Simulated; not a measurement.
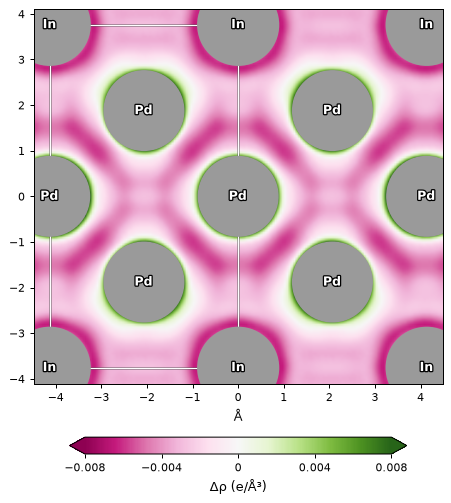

InPd3: difference of two self-consistent densities at the same geometry, ρ(r2SCAN) − ρ(PBE), on the (010) plane of the conventional cell. Grey discs cover the cores, where the PAW densities can't be compared. Cores are masked to 0.9 Å (In) and 0.9 Å (Pd).

Space group I4/mmm. The cell comes from a database of computed structures, not from a measurement.

Both runs: unnamed code, scalar-relativistic, plane waves and PAW, same cutoff, k-points and PAW files (made with PBE).

```
In Pd
1.0
     4.13231    0.00000    0.00000
     0.00000    4.13231    0.00000
     0.00000    0.00000    7.51900
In Pd
2 6
Direct
  0.00000 0.00000 0.00000
  0.50000 0.50000 0.50000
  0.00000 0.50000 0.25000
  0.50000 0.00000 0.75000
  0.50000 0.00000 0.25000
  0.00000 0.50000 0.75000
  0.00000 0.00000 0.50000
  0.50000 0.50000 0.00000
```

What differs between the two levels of theory?

Answer. Against PBE, and outside the masked cores, the largest gain lies at the edge of the masked core of Pd, and the largest loss lies at the edge of the masked core of In.
Bader charges are In +0.79 and Pd −0.26 e with PBE and In +0.82 and Pd −0.27 e with r2SCAN. Among metals such charges hang on how the charge between the atoms is shared out.
At this volume the pressure is 4 GPa with PBE and −1 GPa with r2SCAN.

Run times: 72 s (r2SCAN) and 51 s (base cell), on 1 thread of Arm Neoverse V2, on a shared host.
